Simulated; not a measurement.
MnO₂

Input file:

```
crystal:
  lattice:
    - [1.4284348394, 0.824707239, 4.5839315268]
    - [-1.4284348394, 0.824707239, 4.5839315268]
    - [0.0, -1.6494144781, 4.5839315268]
  atoms:
    - { symbol: Mn, position: [0.0, 0.0, 0.0] }
    - { symbol: O, position: [0.26436449, 0.26436449, 0.26436449] }
    - { symbol: O, position: [0.73563551, 0.73563551, 0.73563551] }
basis:
  ecutwfc: 420
kpoints:
  mp_grid: { grid: [12, 12, 12] }
hamiltonian:
  xc: pbe
  hubbard: { sites: [{ species: Mn, l: d, u_eff: 3.9 }] }
scf:
  occupations: { method: gaussian, width: 0.02 }
output:
  forces: true
  stress: true
  eigenvalues: true
  write_density: true
  write_potential: true
  elf: true
  volumetric_format: npy
```

Command:

```sh
dft run input.yaml --threads 1 --pin off --max-ram 2560MiB --backend cpu --events-out ev --progress --plain --runs-dir out
```

Below, planes, directions and counts refer to the conventional cell (a = 2.86 Å, b = 2.86 Å, c = 13.75 Å, α = 90.00°, β = 90.00°, γ = 120.00°).

Space group R-3m; a cell that goes back to a database of computed crystals (as listed there, or changed since), not necessarily the ambient phase; computed without spin polarisation; Hubbard U of 3.9 eV on Mn d only.

The calculation used an electronic-structure code, DFT PBE+U, scalar-relativistic, plane waves, PAW.

Q: Predict the valence pseudo-density and electron localisation function between the atoms.

A: Mn–O (1.90 Å): the density is about 0.77 e/Å³ at the midpoint; the ELF peaks at about 0.85 in the valence shell of O, 0.6 Å from its nucleus, and is about 0.25 at the midpoint: no localised pair shows between them.

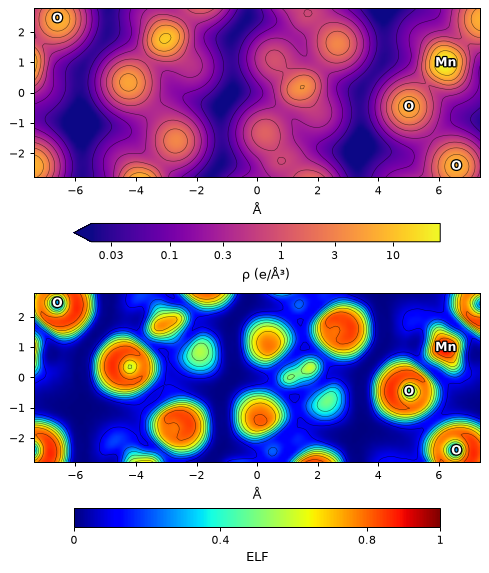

Computed valence pseudo-density and electron localisation function on the (111) plane of the conventional cell, in this order. Atoms just off the plane (Mn, 0.4 Å away and O, 0.3 Å away) can leave unmarked features too.

The PBE+U single point behind this (3 atoms in its input) took 18 s (wall time) on one thread of Arm Neoverse V1, with a peak memory of 0.4 GiB. The host was shared, so the time is rough. The program was a development build.
